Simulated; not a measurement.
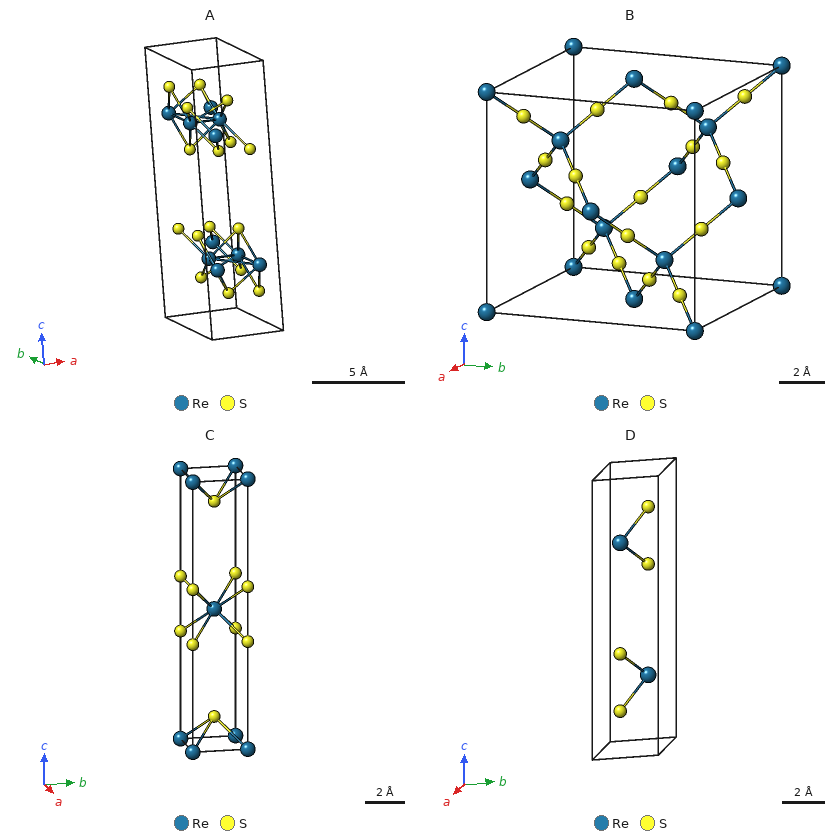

Four structures of ReS2, each relaxed to rest (conventional cells in solid outline, small ones repeated, each panel with its own scale). Method: DFT PBE, scalar-relativistic, plane waves, PAW, without spin polarisation.

What are the structures shown?

A: 24 atoms a cell on a primitive triclinic lattice, P-1; B: 24 atoms a cell on a face-centred cubic lattice, Fd-3m; C: 6 atoms a cell on a body-centred tetragonal lattice, I4/mmm; D: 2H molybdenite (MoS₂) type, P6_3/mmc.

Which of these is lowest in energy, and how far above it do the others lie?

A, then D (+315 meV/atom), C (+502 meV/atom) and B (+659 meV/atom), energies at zero smearing.

Collect the results in a table.

| panel | structure | E − E(lowest) (meV/atom) | volume (Å³/atom) | gap (eV) |
| --- | --- | --- | --- | --- |
| A | P-1 | 0 | 22.1 | 1.36 |
| D | P6_3/mmc | 315 | 22.3 | metal |
| C | I4/mmm | 502 | 20.3 | metal |
| B | Fd-3m | 659 | 42.8 | metal |

Some of these may be structure types tried for this composition rather than known phases, and the most stable form need not be among them. Gaps are taken on the k-mesh, the band path or extra points of each run.

Timing: 4 timed runs behind this (PBE cell relaxation; inputs of 3 to 24 atoms) took 19 s to 7.3 min of wall time each, on 1 to 8 threads of various AMD EPYC, Arm Neoverse and Intel Xeon processors. The hosts were shared with other jobs. The program was a development build.
